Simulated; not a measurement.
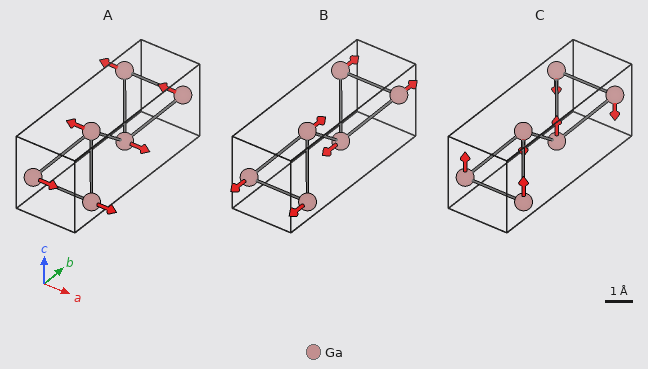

Three optical modes of a crystal of Ga at the zone centre, in no order. The red arrows give the relative displacements of the atoms. Style: ball-and-stick. Shown: the conventional cell (2 times the calculation's cell), from a free direction. Lengths and directions refer to the drawn axes.

Method: DFT PBEsol, scalar-relativistic, plane waves, PAW. Set-up: plane-wave cutoff 420 eV; k-point mesh 16 × 16 × 14; occupations fermi dirac; smearing width 0.15 eV; no spin polarisation.

The frequencies depend somewhat on the k-mesh and the smearing.

### Order them from the lowest to the highest frequency (imaginary ones first).

A (47 cm⁻¹), C (121 cm⁻¹), B (190 cm⁻¹). A, B₁g: All motion is along a; atoms of one kind move against one another, with no net shift of their sublattice. C, B₃g: All motion is along c; atoms of one kind move against one another, with no net shift of their sublattice. B, A_g: All motion is along b; atoms of one kind move against one another, with no net shift of their sublattice. The crystal is metallic in this run.

Run time: a run of the PBEsol phonon calculation behind this took 2 min of wall time on one thread of Arm Neoverse V2, with a peak memory of 1.4 GiB. Launch command: `dft run input.yaml --threads 1 --pin off --max-ram 3072MiB --backend cpu --events-out ev --progress --plain --runs-dir out`. The host was shared, so the time is rough. The program was a development build.
